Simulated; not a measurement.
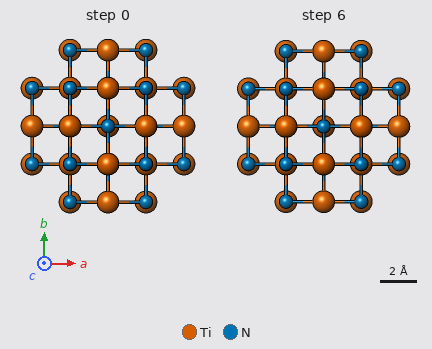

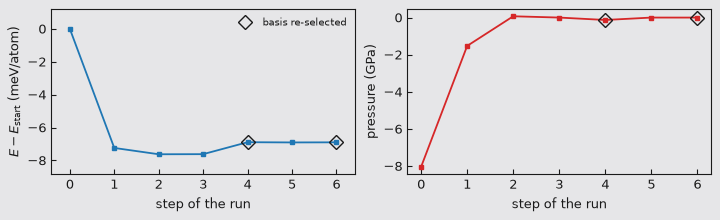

First and last geometry of a relaxation of crystalline TiN (set up in Fm-3m), with the history of the run. The picture is a ball-and-stick view of the conventional cell (4 times the calculation's cell), seen along the c axis. Lengths and directions refer to the drawn axes.

Theory: DFT PBEsol, scalar-relativistic, plane waves, PAW. Settings: plane-wave cutoff 420 eV; k-point mesh 18 × 18 × 18; occupations gaussian; smearing width 0.1 eV; no spin polarisation; cell and atoms relaxed; force threshold 0.005 eV/Å; at most 80 steps.

> Read the history and describe the run.

It converged. The energy falls by 6.9 meV per atom in 4 accepted moves (6 points after the start). All forces vanish by symmetry, so only the cell relaxes. The pressure goes from −8.04 to 0.00 GPa. The SCF was repeated twice at an unchanged geometry on a basis and grid sized afresh for the cell, which shifted the energy by 0.7 meV per atom at most. The atoms keep their places relative to the cell (all moves are under 0.005 Å). The drawn cell changes as follows: a = b = c 4.244 → 4.204 Å (−0.9 %); the volume changes by −2.8 %. Some distances before and after: Ti–Ti 3.001 → 2.973 Å, N–Ti 2.122 → 2.102 Å. The space group stays Fm-3m (No. 225).

A run of the PBEsol cell relaxation behind this (2 atoms in its input) took 16 s of wall time on one thread of AMD EPYC 7R43 (Zen 3), with a peak memory of 0.41 GiB. Command: `dft run input.yaml --threads 1 --pin off --max-ram 2560MiB --backend cpu --events-out ev --progress --plain --runs-dir out`. The host was shared with other jobs. The program was a development build.
